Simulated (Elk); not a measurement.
## CdI$_{2}$: 7 runs along one coordinate

System: CdI$_{2}$ (P-3m1, 3 atoms in the cell).
Method: Kohn-Sham DFT of a periodic cell, PBEsol, APW+lo converged, no spin polarisation (Elk 11.2.3 (patched build)).

The 7 runs differ only in the geometry, by an even scaling of the cell at fixed fractional positions. The structure derives from an entry of the Crystallography Open Database.

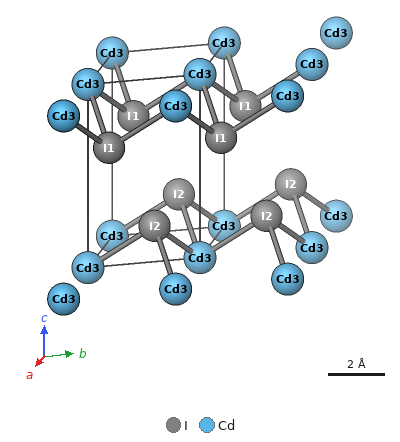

Figure 1. The structure of run 4 (ball-and-stick view of the cell of the calculation, repeated 2 × 2 × 1, seen slightly off an axis; atoms are numbered from 1 in the order of the input). An atom can appear more than once, as a periodic image.

**Input file (elk.in) of run 4**
```
tasks
  0

xctype
  22

rgkmax
  10.0

gmaxvr
  20.0

lmaxapw
  10

lmaxo
  10

nrmtscf
  1.5

nxlo
  2

lorbcnd
  .true.

nempty
  8

epspot
  1e-06

epsengy
  1e-05

maxscl
  120

stype
  3

swidth
  0.001837466

tforce
  .true.

sppath
  './'

avec
  8.01999767291 0.00000000000 0.00000000000
  -4.00999883646 6.94552172311 0.00000000000
  0.00000000000 0.00000000000 12.96163148881

atoms
  2
  'I.in'
  2
  0.6666666667 0.3333333333 0.7508000000   0.000 0.000 0.000
  0.3333333333 0.6666666667 0.2492000000   0.000 0.000 0.000
  'Cd.in'
  1
  0.0000000000 0.0000000000 0.0000000000   0.000 0.000 0.000

ngridk
  7 7 4
```

**Species file I.in of run 4**
```
 'I'                                        : spsymb
 'iodine'                                   : spname
  -53.0000                                  : spzn
   231332.6972                              : spmass
  0.274721E-06    2.6000    38.8784    600    : rminsp, rmt, rmaxsp, nrmt
  17                                        : nstsp
   1   0   1   2.00000  T                   : nsp, lsp, ksp, occsp, spcore
   2   0   1   2.00000  T
   2   1   1   2.00000  T
   2   1   2   4.00000  T
   3   0   1   2.00000  T
   3   1   1   2.00000  T
   3   1   2   4.00000  T
   3   2   2   4.00000  T
   3   2   3   6.00000  T
   4   0   1   2.00000  T
   4   1   1   2.00000  T
   4   1   2   4.00000  T
   4   2   2   4.00000  F
   4   2   3   6.00000  F
   5   0   1   2.00000  F
   5   1   1   2.00000  F
   5   1   2   3.00000  F
   1                                        : apword
    0.1500   0  F                           : apwe0, apwdm, apwve
   0                                        : nlx
   5                                        : nlorb
   0   2                                    : lorbl, lorbord
    0.1500   0  F                           : lorbe0, lorbdm, lorbve
    0.1500   1  F
   1   2                                    : lorbl, lorbord
    0.1500   0  F                           : lorbe0, lorbdm, lorbve
    0.1500   1  F
   2   2                                    : lorbl, lorbord
    0.1500   0  F                           : lorbe0, lorbdm, lorbve
    0.1500   1  F
   2   2                                    : lorbl, lorbord
    0.1500   0  F                           : lorbe0, lorbdm, lorbve
   -1.8184   0  T
   0   2                                    : lorbl, lorbord
    0.1500   0  F                           : lorbe0, lorbdm, lorbve
   -0.6456   0  T
```

**Species file Cd.in of run 4**
```
 'Cd'                                       : spsymb
 'cadmium'                                  : spname
  -48.0000                                  : spzn
   204912.7176                              : spmass
  0.288675E-06    2.6000    41.8471    600    : rminsp, rmt, rmaxsp, nrmt
  15                                        : nstsp
   1   0   1   2.00000  T                   : nsp, lsp, ksp, occsp, spcore
   2   0   1   2.00000  T
   2   1   1   2.00000  T
   2   1   2   4.00000  T
   3   0   1   2.00000  T
   3   1   1   2.00000  T
   3   1   2   4.00000  T
   3   2   2   4.00000  T
   3   2   3   6.00000  T
   4   0   1   2.00000  T
   4   1   1   2.00000  F
   4   1   2   4.00000  F
   4   2   2   4.00000  F
   4   2   3   6.00000  F
   5   0   1   2.00000  F
   1                                        : apword
    0.1500   0  F                           : apwe0, apwdm, apwve
   0                                        : nlx
   5                                        : nlorb
   0   2                                    : lorbl, lorbord
    0.1500   0  F                           : lorbe0, lorbdm, lorbve
    0.1500   1  F
   1   2                                    : lorbl, lorbord
    0.1500   0  F                           : lorbe0, lorbdm, lorbve
    0.1500   1  F
   2   2                                    : lorbl, lorbord
    0.1500   0  F                           : lorbe0, lorbdm, lorbve
    0.1500   1  F
   1   2                                    : lorbl, lorbord
    0.1500   0  F                           : lorbe0, lorbdm, lorbve
   -2.3934   0  T
   2   2                                    : lorbl, lorbord
    0.1500   0  F                           : lorbe0, lorbdm, lorbve
   -0.4270   0  T
```

Command:
```bash
OMP_NUM_THREADS=4 elk
```

Run 3 has the same physical settings and fractional positions; its lattice vectors (Å) are:
```
   4.215516    0.000000    0.000000
  -2.107758    3.650744    0.000000
   0.000000    0.000000    6.812965
```

**Results, with one run withheld**

```tsv
run	volume per atom (Å³)	free energy per atom, from the lowest run given (meV)	gap on the mesh (eV)
1	33.523	9.77	2.38
2	34.237	2.91	2.37
3	34.950	?	?
4	35.663	0.00	2.34
5	36.377	3.18	2.31
6	37.090	8.93	2.25
7	37.803	17.00	2.19
```

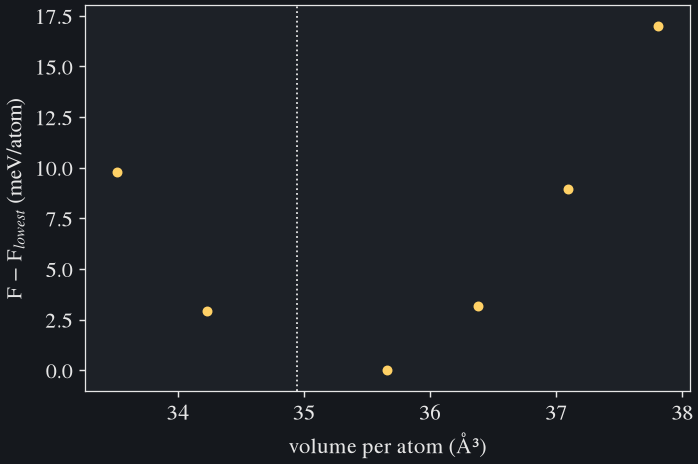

Figure 2. Free energy per atom of the runs given; the dotted line marks run 3.

What should run 3 give?

A cubic polynomial in V^(−2/3) (the Birch–Murnaghan form), fitted to the 6 runs given, misses them by at most 0.01 meV per atom. With x = V^(−2/3) − 0.09218 Å⁻², it reads F = 0.18989 − 1647.9 x + 9.8774e+05 x² + 5.3261e+06 x³ (meV per atom). At run 3 it gives −0.20 meV per atom, and the run itself gives −0.20. The fit has its minimum at 35.255 Å³ per atom, where V d²F/dV² gives 35 GPa. Cell shape and fractional positions are held, so this is the stiffness under even scaling; the relaxed bulk modulus wasn't computed and can be far lower in a crystal of layers, chains or molecules like this one. The gap on the mesh goes, without turning, from 2.38 eV in run 1 to 2.19 eV in run 7; run 3 has 2.36 eV. These are gaps of this functional on this mesh, which can miss the band edges; they aren't the measured gap.

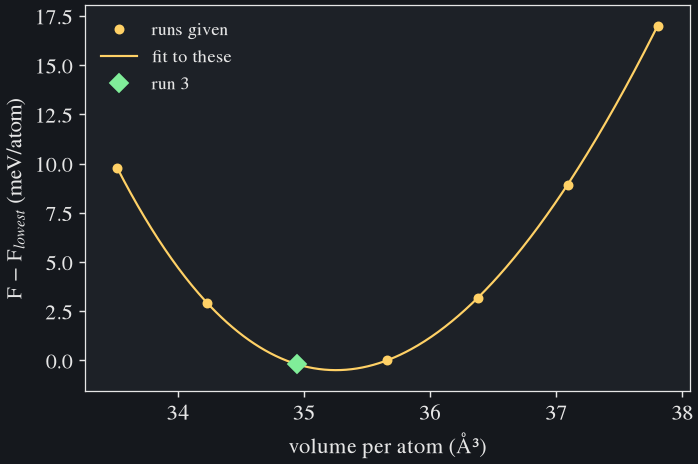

Figure 3. The fit and the withheld run.

**End of the output (run 3)**
```
[...]
   atom 1                    :    46.53180312     (  0.2435778371E-03)
 total in muffin-tins        :    148.4015922
 total calculated charge     :    153.9993561
 total charge                :    154.0000000
 error                       :   0.6439056991E-03

┌──────────────────────────────┐
│ Self-consistent loop stopped │
└──────────────────────────────┘

Warning : core states of species 1 leak from the muffin-tin :   0.2009405081E-03

Warning : core states of species 2 leak from the muffin-tin :   0.2435778371E-03

Wrote STATE.OUT

Warning : forces can be off the total's slope at a low rgkmax or by a GGA

Forces :
 species :    1 (I)
  atom :    1
   Hellmann-Feynman          :    -0.00000000    0.00000000   -0.06456778
   IBS                       :     0.00000000   -0.00000000    0.06425381
   total force               :    -0.00000000   -0.00000000   -0.00031396
   total magnitude           :     0.00031396
  atom :    2
   Hellmann-Feynman          :     0.00000000   -0.00000000    0.06456778
   IBS                       :    -0.00000000    0.00000000   -0.06425381
   total force               :     0.00000000    0.00000000    0.00031396
   total magnitude           :     0.00031396
 species :    2 (Cd)
  atom :    1
   Hellmann-Feynman          :     0.00000000    0.00000000   -0.00000000
   IBS                       :     0.00000000    0.00000000    0.00000000
   total force               :     0.00000000    0.00000000    0.00000000
   total magnitude           :     0.00000000
```

The program warns: core states of species 1 leak from the muffin-tin; core states of species 2 leak from the muffin-tin; forces can be off the total's slope: 2 to 8 per cent in diamond at rgkmax 7 and under, 4e-4 Ha/bohr in iron by PBE: check them with a larger rgkmax.

Cost: 7 timed runs behind this (PBEsol equation of state; inputs of 3 atoms) took 4 to 5.3 min of wall time each (median 4.9 min), on 4 threads of Intel Xeon at 2.5 GHz (Skylake/Cascade Lake). The hosts were shared with other jobs.
